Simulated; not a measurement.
**Band-structure calculation of GaP (part 2 of 2)**

GaP (P6₃mc, 4 atoms in the cell); DFT, PBE0, plane waves, PAW, no spin polarisation; cutoff 420 eV, 6×6×4 k-mesh, fixed occupations. The structure derives from a Materials Project entry. The geometry comes from this level: r2SCAN.

File bands.tsv, continued:
```
0.000000	-17.359931	-17.303339	-17.298628	-17.298628	-17.284847	-17.284847	-17.211583	-17.211583	-17.194304	-17.194304	-14.001795	-11.789631	-7.468590	-1.372646	-1.372646	-0.191506	0.000000	0.000000	2.833788	3.435656	5.191984	5.191984	5.607029
0.944166	-17.391056	-17.362863	-17.278825	-17.276868	-17.250935	-17.247656	-17.226655	-17.211704	-17.198389	-17.183911	-11.846913	-10.791792	-7.504574	-6.249169	-4.650482	-3.041876	-2.699594	-1.342203	2.885902	4.436499	5.242238	6.212648	7.567135
1.489281	-17.373258	-17.373258	-17.284475	-17.258681	-17.258681	-17.255777	-17.212270	-17.208888	-17.208888	-17.193257	-11.071023	-11.071023	-6.718539	-6.718539	-5.193736	-3.451684	-3.451684	-3.197969	3.523262	6.834034	6.834034	8.392957	8.597204
2.686934	-17.331425	-17.331425	-17.292546	-17.292546	-17.292546	-17.292546	-17.202224	-17.202224	-17.202224	-17.202224	-13.174924	-13.174924	-4.408847	-4.408847	-0.775416	-0.775416	-0.775416	-0.775416	3.673728	3.673728	6.009634	6.009634	6.009634
3.631101	-17.376035	-17.376035	-17.268796	-17.268796	-17.262519	-17.262519	-17.213447	-17.213447	-17.192725	-17.192725	-11.330613	-11.330613	-7.410931	-7.410931	-2.386044	-2.386044	-2.329383	-2.329383	3.084936	3.084936	4.473701	4.473701	8.717270
4.176215	-17.371236	-17.371236	-17.266750	-17.266750	-17.263329	-17.263329	-17.206449	-17.206449	-17.205104	-17.205104	-10.982171	-10.982171	-7.364889	-7.364889	-4.391088	-4.391088	-1.921365	-1.921365	3.958128	3.958128	6.321907	6.321907	8.212733
```

File rho_z.tsv:
```
# z_ang	rho[e/angstrom^3]
# format = dft-planar-average/11
# lattice	3.842119175	-0.000000000	0.000000000
# lattice	-1.921059588	3.327372810	0.000000000
# lattice	0.000000000	0.000000000	6.336961925
# sites	4
# site	31	1.921059588	1.109124270	3.169052394
# site	31	0.000000000	2.218248540	0.000571432
# site	15	1.921059588	1.109124270	5.537933291
# site	15	0.000000000	2.218248540	2.369452328
0.000000	1.512607e0
0.140821	1.245021e0
0.281643	7.608728e-1
0.422464	4.021058e-1
0.563286	2.285434e-1
0.704107	1.554591e-1
0.844928	1.228980e-1
0.985750	1.101866e-1
1.126571	1.098914e-1
1.267392	1.189645e-1
1.408214	1.360644e-1
1.549035	1.602089e-1
1.689857	1.878857e-1
1.830678	2.141070e-1
1.971499	2.362486e-1
2.112321	2.583271e-1
2.253142	2.876066e-1
2.393963	3.289444e-1
2.534785	3.879054e-1
2.675606	4.932911e-1
2.816428	7.204423e-1
2.957249	1.112783e0
3.098070	1.469147e0
3.238892	1.431149e0
3.379713	1.003468e0
3.520534	5.555280e-1
3.661356	2.970314e-1
3.802177	1.844219e-1
3.942999	1.359645e-1
4.083820	1.146526e-1
4.224641	1.087504e-1
4.365463	1.133606e-1
4.506284	1.265541e-1
4.647105	1.473938e-1
4.787927	1.739287e-1
4.928748	2.014521e-1
5.069570	2.256124e-1
5.210391	2.468157e-1
5.351212	2.716912e-1
5.492034	3.065693e-1
5.632855	3.553950e-1
5.773676	4.311166e-1
5.914498	5.859244e-1
6.055319	9.006573e-1
6.196141	1.319903e0
```

File v_z.tsv:
```
# z_ang	v_es[eV]	v_tot[eV]
# format = dft-planar-average/11
# xc	pbe0
# density_cutoff_ev	1680
# datasets	Ga=:simpson_from_first_knot:soft:fock:shift=0	P=:simpson_from_first_knot:soft:fock:shift=0
# lattice	3.842119175	-0.000000000	0.000000000
# lattice	-1.921059588	3.327372810	0.000000000
# lattice	0.000000000	0.000000000	6.336961925
# sites	4
# site	31	1.921059588	1.109124270	3.169052394
# site	31	0.000000000	2.218248540	0.000571432
# site	15	1.921059588	1.109124270	5.537933291
# site	15	0.000000000	2.218248540	2.369452328
0.000000	1.468084e0	-7.426432e0
0.140821	2.471897e0	-6.022464e0
0.281643	3.354955e0	-4.612401e0
0.422464	4.308359e0	-3.039315e0
0.563286	5.413490e0	-1.278708e0
0.704107	6.687893e0	5.604581e-1
0.844928	7.974850e0	2.172975e0
0.985750	8.951455e0	3.233326e0
1.126571	9.447524e0	3.654012e0
1.267392	9.521808e0	3.671726e0
1.408214	9.176388e0	3.237938e0
1.549035	8.309345e0	2.077980e0
1.689857	6.748214e0	1.074586e-1
1.830678	4.601362e0	-2.476132e0
1.971499	2.270702e0	-5.249032e0
2.112321	1.786787e-1	-7.807575e0
2.253142	-1.521365e0	-9.958525e0
2.393963	-2.791749e0	-1.159213e1
2.534785	-3.397142e0	-1.245973e1
2.675606	-3.145121e0	-1.236561e1
2.816428	-2.111375e0	-1.138520e1
2.957249	-6.300041e-1	-9.850249e0
3.098070	8.441423e-1	-8.196698e0
3.238892	2.002739e0	-6.708638e0
3.379713	2.912312e0	-5.333099e0
3.520534	3.817106e0	-3.848759e0
3.661356	4.837988e0	-2.181432e0
3.802177	6.034280e0	-3.522452e-1
3.942999	7.348198e0	1.416466e0
4.083820	8.520991e0	2.788329e0
4.224641	9.256822e0	3.510208e0
4.365463	9.535065e0	3.704356e0
4.506284	9.404505e0	3.530210e0
4.647105	8.820661e0	2.760134e0
4.787927	7.618591e0	1.188772e0
4.928748	5.726604e0	-1.131271e0
5.069570	3.429457e0	-3.867856e0
5.210391	1.177052e0	-6.572598e0
5.351212	-7.192177e-1	-8.938861e0
5.492034	-2.221146e0	-1.085243e1
5.632855	-3.194957e0	-1.213934e1
5.773676	-3.380300e0	-1.253484e1
5.914498	-2.710290e0	-1.197067e1
6.055319	-1.398359e0	-1.065912e1
6.196141	1.343407e-1	-9.014283e0
```

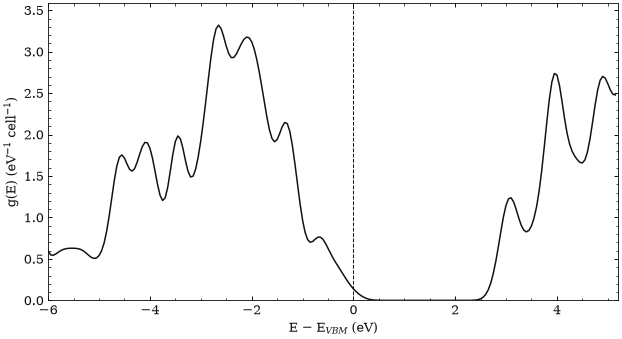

**Figure 1.** Density of states (the curve is built from the levels of the k mesh with Gaussians 0.4 eV wide, which also blur the band edges), with energies from the valence-band top. There is a gap of 2.83 eV on the k-point mesh. Small ripples come from the finite k-point mesh.

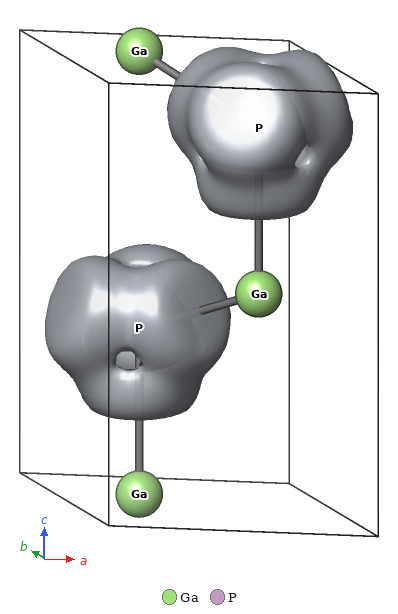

**Figure 2.** Isosurface of the electron localisation function at 0.7 (grey), seen slightly off an axis. Core shells and regions of very low density are left out. Sticks mark near contacts. The outline is the cell set on symmetry axes. Values along some short contacts: Ga–P (2.36 Å): the ELF is about 0.80 at the midpoint. The fields are those of the smooth PAW valence density.

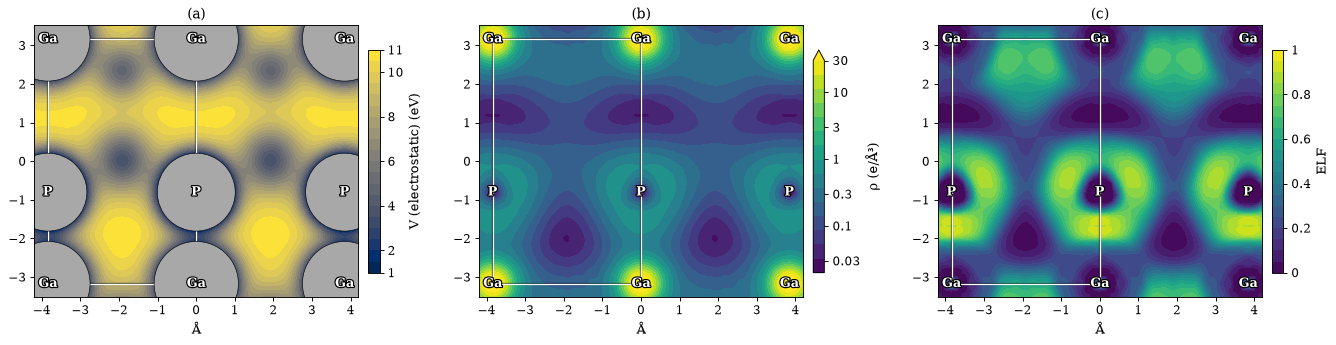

**Figure 3.** (a) electrostatic potential energy of an electron; (b) valence electron density; (c) ELF on the (010) plane of the conventional cell. Grey discs, where drawn, cover atomic cores. The plane passes through Ga and P nuclei. Ga–P (2.37 Å): ρ at the midpoint is about 0.53 e/Å³; the ELF is about 0.80 at the midpoint. Away from the nuclei the density in this plane falls to 0.03 e/Å³ at its lowest. Outside the cores the potential energy rises away from the atoms and is highest about 2.2 Å from the nearest atoms; outside the discs it spans about 10 eV, and its zero is arbitrary.

The run was set up as follows.

The input:
```yaml
crystal:
  lattice:
    - [3.8421191751, 0.0, 0.0]
    - [-1.9210595875, 3.32737281, 0.0]
    - [0.0, 0.0, 6.3369619254]
  atoms:
    - { symbol: Ga, position: [0.6666666667, 0.3333333333, 0.5000901744] }
    - { symbol: Ga, position: [0.3333333333, 0.6666666667, 9.01744e-05] }
    - { symbol: P, position: [0.6666666667, 0.3333333333, 0.8739098256] }
    - { symbol: P, position: [0.3333333333, 0.6666666667, 0.3739098256] }
kpoints:
  mp_grid: { grid: [6, 6, 4] }
  band_path:
    path:
      - [0.0, 0.0, 0.0]
      - [0.5, 0.0, 0.0]
      - [0.3333333333, 0.3333333333, 0.0]
      - [0.0, 0.0, 0.5]
      - [0.5, 0.0, 0.5]
      - [0.3333333333, 0.3333333333, 0.5]
    npoints: 1
hamiltonian:
  xc: pbe0
scf:
  occupations: { method: fixed }
  n_extra_bands: 5
output:
  forces: true
  stress: true
  eigenvalues: true
  write_density: true
  write_potential: true
  elf: true
  volumetric_format: npy
```

Run as:
```bash
dft run input.yaml --threads 2 --pin off --max-ram 2211MiB --backend cpu --events-out ev --progress --plain --runs-dir out
```

Summary:

```csv
quantity,value
outcome,converged
space group (tolerance 0.01 Å),P6₃mc (186)
electrons treated,36
free energy,−9081.6100 eV
Fermi energy,6.418 eV
gap on the k-point mesh,2.83 eV
pressure,0.44 GPa
largest force (length of the vector),0.003 eV/Å
hardware,"2 threads of Arm Neoverse V2, 24 GiB of memory available, shared host"
wall time,1.8 min (CPU time 3.4 min)
peak memory,1.8 GiB
```

Warnings of the run: the exchange loop's threshold is looser than advised for the stress; the SCF threshold is looser than advised for the printed stress.
